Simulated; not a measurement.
# AlCu3: pulling the crystal apart

The task, for AlCu3: open the crystal across a (1 0 0) plane.

Method: DFT r2SCAN, scalar-relativistic, plane waves, PAW.

3 further runs of the same task are left out: 1 that didn't finish, 2 set aside as unsound or not needed.

## Step 1: The starting structure

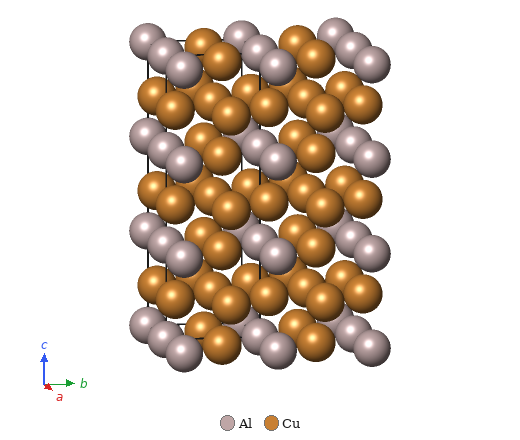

Start, viewed slightly off an axis; aluminium light grey, copper orange. 2×2×1 cells are drawn. Atoms on the faces are drawn again on the opposite ones.

Coordinates:

```xyz
12
Lattice="0.0000 -3.6418 0.0000 0.0000 0.0000 -3.6418 10.9254 0.0000 0.0000" Properties=species:S:1:pos:R:3 pbc="T T T"
Al    0.0000    0.0000   -3.6418
Al    3.6418    0.0000   -3.6418
Al    7.2836    0.0000   -3.6418
Cu    1.8209   -1.8209   -3.6418
Cu    5.4627   -1.8209   -3.6418
Cu    9.1045   -1.8209   -3.6418
Cu    1.8209   -3.6418   -1.8209
Cu    5.4627   -3.6418   -1.8209
Cu    9.1045   -3.6418   -1.8209
Cu    3.6418   -1.8209   -1.8209
Cu    7.2836   -1.8209   -1.8209
Cu    0.0000   -1.8209   -1.8209
```

It goes back to an entry of the Materials Project, which need not be the stable form.

It is built from the cell relaxed beforehand with the same method (12.08 Å³/atom).

## Step 2: The undisturbed cell

Input file input.yaml:

```yaml
crystal:
  lattice:
    - [0.0, -3.6418163307, 0.0]
    - [0.0, 0.0, -3.6418163307]
    - [10.925448992, 0.0, 0.0]
  atoms:
    - { symbol: Al, position: [0.0, 1.0, 0.0] }
    - { symbol: Al, position: [0.0, 1.0, 0.3333333333] }
    - { symbol: Al, position: [0.0, 1.0, 0.6666666667] }
    - { symbol: Cu, position: [0.5, 1.0, 0.1666666667] }
    - { symbol: Cu, position: [0.5, 1.0, 0.5] }
    - { symbol: Cu, position: [0.5, 1.0, 0.8333333333] }
    - { symbol: Cu, position: [1.0, 0.5, 0.1666666667] }
    - { symbol: Cu, position: [1.0, 0.5, 0.5] }
    - { symbol: Cu, position: [1.0, 0.5, 0.8333333333] }
    - { symbol: Cu, position: [0.5, 0.5, 0.3333333333] }
    - { symbol: Cu, position: [0.5, 0.5, 0.6666666667] }
    - { symbol: Cu, position: [0.5, 0.5, 0.0] }
basis:
  ecutwfc: 500
kpoints:
  mp_grid: { grid: [13, 13, 5] }
hamiltonian:
  xc: r2scan
scf:
  occupations: { method: gaussian, width: 0.15 }
output:
  forces: true
  stress: true
  eigenvalues: true
```

The run is started by

```sh
$ dft run input.yaml --threads 2 --pin off --max-ram 5120MiB --backend cpu --events-out ev --progress --plain --runs-dir out
```

Log, cut to the lines that bear on the results:

```text
Warning: RAYON_NUM_THREADS=2 ignored (pool sized by the plan → 2); use --threads N
[...]
Pseudopotentials: kind: paw
Pseudopotential: Al, paw, valence charge 3, recommended cutoff 500 eV (meta_gga), Al.paw
Pseudopotential: Cu, paw, valence charge 19, recommended cutoff 500 eV (meta_gga), Cu.paw
Functional definition: r2SCAN
[...]
Crystal: 12 atoms, lattice volume = 144.902 Å³
Basis set: ecut = 500 eV, 3679 PW (Γ), exchange–correlation on 108×108×320 points (64 copies of the dense FFT grid, shifted against one another)
Bands: 108, of which v1, the nominal top of the filled ones, is band 90 counted from 1 (89 counted from 0)
Symmetry: 48 space group operations
Space group: Pm-3m (ITA 221), of the structure as read, at distance tolerance 5.3e-5 Å
k-points: 84 of 845
[...]
SCF iter   1: F=—  HF=-61304.844777 eV  |F-HF|=—  |Δ(HF+E_count)|=         —  Δρ=3.88e-2  dr2=1.32e0  dr2_τ=2.37e-2  ethr=1.77e-3  ⟨swp⟩=5.0  Hψ=32402  notcnv=0  defer=81
[...]
SCF iter  10: F=-61304.653505 eV  HF=-61304.653505 eV  |F-HF|=6.33e-10  |Δ(HF+E_count)|=   3.80e-8  Δρ=1.92e-6  dr2=1.01e-8  dr2_τ=6.26e-11  ethr=5.56e-11  ⟨swp⟩=8.6  Hψ=36882  notcnv=0
[...]
SCF converged after 10 iterations
Free energy (F): -61304.653505 eV
[...]
E sigma→0 (E₀):  -61304.630662 eV
Entropy (-TS):   -0.045685 eV (-3.807 meV/atom)
Fermi energy:    15.224292 eV
[...]
--- Forces (eV/Å), atoms counted from 1 ---
  atom   1  Al     0.00000000     0.00000000     0.00000000
  atom   2  Al     0.00000000     0.00000000     0.00000000
  atom   3  Al     0.00000000    -0.00000000    -0.00000000
  atom   4  Cu     0.00000000    -0.00000000    -0.00000000
  atom   5  Cu     0.00000000     0.00000000     0.00000000
  atom   6  Cu     0.00000000     0.00000000     0.00000000
  atom   7  Cu    -0.00000000    -0.00000000    -0.00000000
  atom   8  Cu     0.00000000     0.00000000     0.00000000
[...]
--- Stress (GPa, compression-positive) ---
        0.117185       0.000000       0.000000
       -0.000000      -0.040779       0.000000
        0.000000       0.000000      -0.040779
  P = ⅓ Tr σ = 0.0119 GPa (0.119 kbar)
--- Band table (eV; the first three rows and the last of 84) ---
[...]
```

Run time: 2.6 min. Hardware: 2 threads of Intel Xeon at 2.50GHz (Skylake/Cascade Lake), shared host; peak memory 1.5 GiB.

The cell is repeated 3 times, 12 atoms in all. The reference gives a free energy of -61304.6535 eV, pressure 0.01 GPa, largest force 0.000 eV/Å and gap on the mesh none (metal).

## Step 3: Next: pulling the crystal apart

The cut lies on the cell's a–b face, a (1 0 0) plane of area 13.26 Å², between layers 1.82 Å apart (Al, Cu below, Cu above); the cell is 10.9 Å thick. Vector c is lengthened by d along the normal with the atoms' Cartesian places fixed: one unrelaxed cut per cell.

## Step 4: Point d = 1.00 Å

Input file input.yaml:

```yaml
crystal:
  lattice:
    - [0.0, -3.6418163307, 0.0]
    - [0.0, 0.0, -3.6418163307]
    - [11.925448992, 0.0, 0.0]
  atoms:
    - { symbol: Al, position: [0.0, 1.0, 0.8397849695] }
    - { symbol: Al, position: [0.0, 1.0, 0.2290211596] }
    - { symbol: Al, position: [0.0, 1.0, 0.5344030646] }
    - { symbol: Cu, position: [0.5, 1.0, 0.0763302071] }
    - { symbol: Cu, position: [0.5, 1.0, 0.3817121121] }
    - { symbol: Cu, position: [0.5, 1.0, 0.6870940171] }
    - { symbol: Cu, position: [1.0, 0.5, 0.0763302071] }
    - { symbol: Cu, position: [1.0, 0.5, 0.3817121121] }
    - { symbol: Cu, position: [1.0, 0.5, 0.6870940171] }
    - { symbol: Cu, position: [0.5, 0.5, 0.2290211596] }
    - { symbol: Cu, position: [0.5, 0.5, 0.5344030646] }
    - { symbol: Cu, position: [0.5, 0.5, 0.8397849695] }
basis:
  ecutwfc: 500
kpoints:
  mp_grid: { grid: [13, 13, 5] }
hamiltonian:
  xc: r2scan
scf:
  occupations: { method: gaussian, width: 0.15 }
output:
  forces: true
  stress: true
  eigenvalues: true
```

The run is started by

```sh
$ dft run input.yaml --threads 2 --pin off --max-ram 5120MiB --backend cpu --events-out ev --progress --plain --runs-dir out
```

Log, cut to the lines that bear on the results:

```text
Warning: RAYON_NUM_THREADS=2 ignored (pool sized by the plan → 2); use --threads N
[...]
[... 4 set-up lines as earlier in the session ...]
[...]
Crystal: 12 atoms, lattice volume = 158.165 Å³
Basis set: ecut = 500 eV, 4043 PW (Γ), exchange–correlation on 108×108×360 points (64 copies of the dense FFT grid, shifted against one another)
Bands: 108, of which v1, the nominal top of the filled ones, is band 90 counted from 1 (89 counted from 0)
Symmetry: 8 space group operations
Space group: P4mm (ITA 99), of the structure as read, at distance tolerance 5.4e-5 Å
k-points: 84 of 845 (time reversal used)
[...]
SCF converged after 16 iterations
Free energy (F): -61303.155666 eV
[...]
E sigma→0 (E₀):  -61303.136664 eV
Entropy (-TS):   -0.038005 eV (-3.167 meV/atom)
Fermi energy:    13.619109 eV
[...]
--- Forces (eV/Å), atoms counted from 1 ---
  atom   1  Al     0.92100101    -0.00000000     0.00000000
  atom   2  Al    -0.38123165    -0.00000000     0.00000000
  atom   3  Al     0.03928706    -0.00000000     0.00000000
  atom   4  Cu    -0.56759809     0.00000000     0.00000000
  atom   5  Cu    -0.00539583    -0.00000000     0.00000000
  atom   6  Cu     0.13708128     0.00000000     0.00000000
  atom   7  Cu    -0.56759809     0.00000000     0.00000000
  atom   8  Cu    -0.00539583    -0.00000000     0.00000000
[...]
--- Stress (GPa, compression-positive) ---
       -5.562965       0.000000       0.000000
        0.000000      -3.696439       0.000000
        0.000000       0.000000      -3.696439
  P = ⅓ Tr σ = -4.3186 GPa (-43.186 kbar)
--- Band table (eV; the first three rows and the last of 84) ---
[...]
```

Run time: 5 min. Hardware: 2 threads of Intel Xeon at 2.50GHz (Skylake/Cascade Lake), shared host; peak memory 1.6 GiB.

## Step 5: Point d = 3.00 Å

Input file input.yaml:

```yaml
crystal:
  lattice:
    - [0.0, -3.6418163307, 0.0]
    - [0.0, 0.0, -3.6418163307]
    - [13.925448992, 0.0, 0.0]
  atoms:
    - { symbol: Al, position: [0.0, 1.0, 0.719173423] }
    - { symbol: Al, position: [0.0, 1.0, 0.1961286964] }
    - { symbol: Al, position: [0.0, 1.0, 0.4576510597] }
    - { symbol: Cu, position: [0.5, 1.0, 0.0653675147] }
    - { symbol: Cu, position: [0.5, 1.0, 0.326889878] }
    - { symbol: Cu, position: [0.5, 1.0, 0.5884122413] }
    - { symbol: Cu, position: [1.0, 0.5, 0.0653675147] }
    - { symbol: Cu, position: [1.0, 0.5, 0.326889878] }
    - { symbol: Cu, position: [1.0, 0.5, 0.5884122413] }
    - { symbol: Cu, position: [0.5, 0.5, 0.1961286964] }
    - { symbol: Cu, position: [0.5, 0.5, 0.4576510597] }
    - { symbol: Cu, position: [0.5, 0.5, 0.719173423] }
basis:
  ecutwfc: 500
kpoints:
  mp_grid: { grid: [13, 13, 5] }
hamiltonian:
  xc: r2scan
scf:
  occupations: { method: gaussian, width: 0.15 }
output:
  forces: true
  stress: true
  eigenvalues: true
  write_density: true
  write_potential: true
  elf: true
  volumetric_format: npy
```

The run is started by

```sh
$ dft run input.yaml --threads 2 --pin off --max-ram 5120MiB --backend cpu --events-out ev --progress --plain --runs-dir out
```

Log, cut to the lines that bear on the results:

```text
Warning: RAYON_NUM_THREADS=2 ignored (pool sized by the plan → 2); use --threads N
[...]
[... 4 set-up lines as earlier in the session ...]
[...]
Crystal: 12 atoms, lattice volume = 184.691 Å³
Basis set: ecut = 500 eV, 4691 PW (Γ), exchange–correlation on 108×108×432 points (64 copies of the dense FFT grid, shifted against one another)
Bands: 108, of which v1, the nominal top of the filled ones, is band 90 counted from 1 (89 counted from 0)
[... 1 set-up line as earlier in the session ...]
Space group: P4mm (ITA 99), of the structure as read, at distance tolerance 5.7e-5 Å
k-points: 84 of 845 (time reversal used)
[...]
SCF converged after 11 iterations
Free energy (F): -61301.831461 eV
[...]
E sigma→0 (E₀):  -61301.811555 eV
Entropy (-TS):   -0.039811 eV (-3.318 meV/atom)
Fermi energy:    11.035568 eV
[...]
--- Forces (eV/Å), atoms counted from 1 ---
  atom   1  Al     0.16102439    -0.00000000     0.00000000
  atom   2  Al    -0.51653813    -0.00000000     0.00000000
  atom   3  Al     0.09438007    -0.00000000     0.00000000
  atom   4  Cu     0.27922936     0.00000000     0.00000000
  atom   5  Cu    -0.05240716    -0.00000000     0.00000000
  atom   6  Cu     0.06035862     0.00000000     0.00000000
  atom   7  Cu     0.27922936     0.00000000     0.00000000
  atom   8  Cu    -0.05240716     0.00000000     0.00000000
[...]
--- Stress (GPa, compression-positive) ---
       -2.158838      -0.000000       0.000000
       -0.000000      -3.423911       0.000000
        0.000000       0.000000      -3.423911
  P = ⅓ Tr σ = -3.0022 GPa (-30.022 kbar)
--- Band table (eV; the first three rows and the last of 84) ---
[...]
```

Wall time 5.9 min (2 threads of Intel Xeon at 2.50GHz (Skylake/Cascade Lake), shared host); peak memory 1.8 GiB.

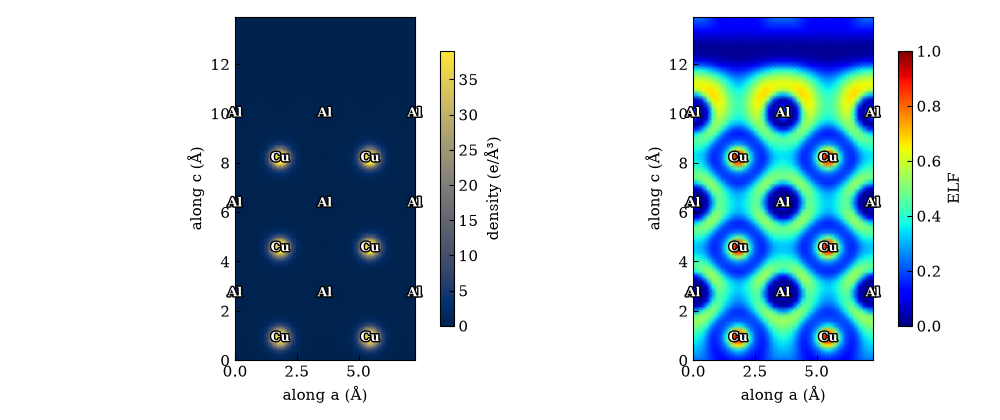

Density (left) and ELF (right) in a lattice plane of the grid's cell (edges 3.64 and 13.93 Å, at 0.000 of the third edge), which holds Al and Cu. Only atoms in the plane are labelled; the density scale stops at 39.05 e/Å³. Both are smooth fields of the valence electrons: close to the nuclei they are not physical.

Outside the cores ELF peaks at 0.71 beside Al, off the lines to its neighbours, 1.1 Å from Al.

## Step 6: At d = 0.50 Å

Input file input.yaml:

```yaml
crystal:
  lattice:
    - [0.0, -3.6418163307, 0.0]
    - [0.0, 0.0, -3.6418163307]
    - [11.425448992, 0.0, 0.0]
  atoms:
    - { symbol: Al, position: [0.0, 1.0, 0.8765356027] }
    - { symbol: Al, position: [0.0, 1.0, 0.2390435736] }
    - { symbol: Al, position: [0.0, 1.0, 0.5577895882] }
    - { symbol: Cu, position: [0.5, 1.0, 0.0796705663] }
    - { symbol: Cu, position: [0.5, 1.0, 0.3984165809] }
    - { symbol: Cu, position: [0.5, 1.0, 0.7171625954] }
    - { symbol: Cu, position: [1.0, 0.5, 0.0796705663] }
    - { symbol: Cu, position: [1.0, 0.5, 0.3984165809] }
    - { symbol: Cu, position: [1.0, 0.5, 0.7171625954] }
    - { symbol: Cu, position: [0.5, 0.5, 0.2390435736] }
    - { symbol: Cu, position: [0.5, 0.5, 0.5577895882] }
    - { symbol: Cu, position: [0.5, 0.5, 0.8765356027] }
basis:
  ecutwfc: 500
kpoints:
  mp_grid: { grid: [13, 13, 5] }
hamiltonian:
  xc: r2scan
scf:
  occupations: { method: gaussian, width: 0.15 }
output:
  forces: true
  stress: true
  eigenvalues: true
```

The run is started by

```sh
$ dft run input.yaml --threads 2 --pin off --max-ram 5120MiB --backend cpu --events-out ev --progress --plain --runs-dir out
```

Log, cut to the lines that bear on the results:

```text
Warning: RAYON_NUM_THREADS=2 ignored (pool sized by the plan → 2); use --threads N
[...]
[... 4 set-up lines as earlier in the session ...]
[...]
Crystal: 12 atoms, lattice volume = 151.534 Å³
Basis set: ecut = 500 eV, 3857 PW (Γ), exchange–correlation on 108×108×360 points (64 copies of the dense FFT grid, shifted against one another)
Bands: 108, of which v1, the nominal top of the filled ones, is band 90 counted from 1 (89 counted from 0)
[... 1 set-up line as earlier in the session ...]
Space group: P4mm (ITA 99), of the structure as read, at distance tolerance 5.3e-5 Å
k-points: 84 of 845 (time reversal used)
[...]
SCF converged after 13 iterations
Free energy (F): -61304.057026 eV
[...]
E sigma→0 (E₀):  -61304.038698 eV
Entropy (-TS):   -0.036656 eV (-3.055 meV/atom)
Fermi energy:    14.390925 eV
[...]
--- Forces (eV/Å), atoms counted from 1 ---
  atom   1  Al     1.02757712     0.00000000     0.00000000
  atom   2  Al    -0.22154913    -0.00000000     0.00000000
  atom   3  Al     0.01259933    -0.00000000     0.00000000
  atom   4  Cu    -0.80469264     0.00000000     0.00000000
  atom   5  Cu     0.00450767    -0.00000000     0.00000000
  atom   6  Cu     0.09376509     0.00000000     0.00000000
  atom   7  Cu    -0.80469264    -0.00000000     0.00000000
  atom   8  Cu     0.00450767    -0.00000000     0.00000000
[...]
--- Stress (GPa, compression-positive) ---
       -4.926469       0.000000       0.000000
       -0.000000      -3.221895       0.000000
        0.000000       0.000000      -3.221895
  P = ⅓ Tr σ = -3.7901 GPa (-37.901 kbar)
--- Band table (eV; the first three rows and the last of 84) ---
[...]
```

It took 4 min on 2 threads of Intel Xeon at 2.50GHz (Skylake/Cascade Lake), shared host; peak memory 1.6 GiB.

## Step 7: Results of the scan

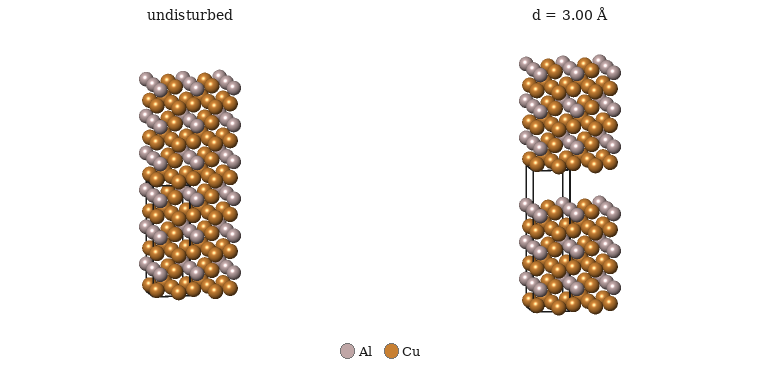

The undisturbed cell and the costliest point of the scan, at one scale, with neighbouring cells.

All points in order; energies are free energies above the reference cell:

| d (Å) | energy (J/m²) | traction (GPa) |
| --- | --- | --- |
| 0.00 | 0.00 | -0.1 |
| 0.50 | 0.72 | 22.3 |
| 1.00 | 1.81 | 19.2 |
| 3.00 | 3.41 | 1.9 |

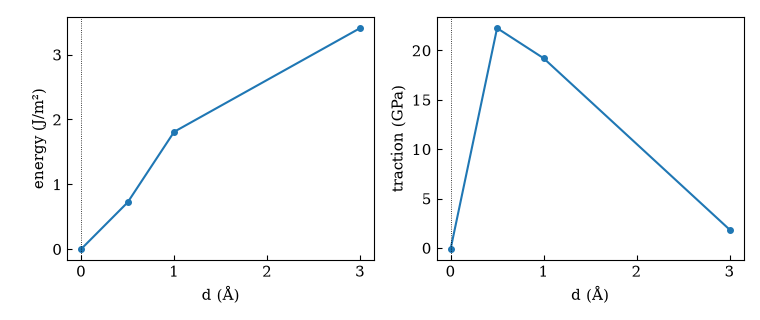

energy and traction along the scan.

## Step 8: What came out

| quantity | value |
| --- | --- |
| energy at d = 3.00 Å | 3.41 J/m² |
| largest traction sampled | 22.3 GPa at d = 0.50 Å |

At the widest gap sampled, 3.00 Å, the traction is still 1.9 GPa, so 3.41 J/m² is not yet the full work of separation. The traction peaks at 22.3 GPa near 0.50 Å, an estimate of the ideal strength of rigid blocks on this coarse sampling.
